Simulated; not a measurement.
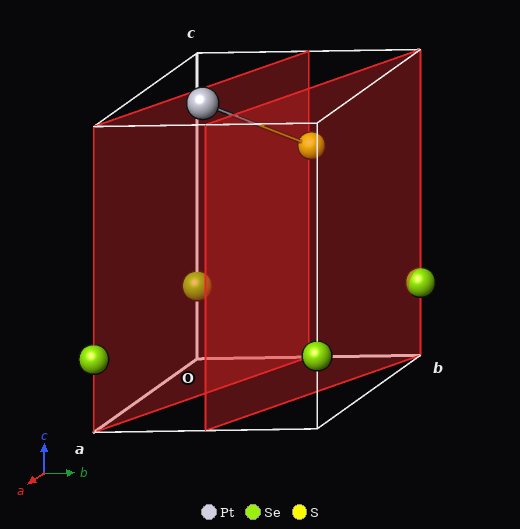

Every member of one family of equally spaced planes, hx + ky + lz = a whole number, that cuts the unit cell is shaded (one member passes through the origin O, touching the cell only at an edge or corner). Crystal: PtSeS, the input geometry of an electronic-structure calculation (not necessarily at equilibrium). Geometry calculated from the standardised cell; symmetry tolerance 0.002 Å.

a = 3.682 Å, b = 3.682 Å, c = 5.426 Å, α = 90.00°, β = 90.00°, γ = 120.00°.

Which (hkl) family is drawn?

(1 2 0), in four indices (1 2 −3 0); the opposite sign names the same planes. The member next to the origin meets the axes a at 1, b at 1/2, c never.

What is the spacing?

d = 1.205 Å.

Which atoms of the cell lie in these planes (within 0.03 Å)?

The Se atom.

The space group is P3m1 (No. 156). How many reflections hkl are equivalent to this one (itself included), and does it occur?

12 reflections are equivalent in the Laue class -3m. The space group allows the reflection.

Cost: the PBEsol single point behind this (18 atoms in its input) needed 5.3 s of wall time on 4 threads (processor not recorded). Launch command: `dft run input.yaml --threads 4 --pin off --max-ram 5120MiB --backend cpu --events-out ev --progress --plain --runs-dir out`. The program was a development build.
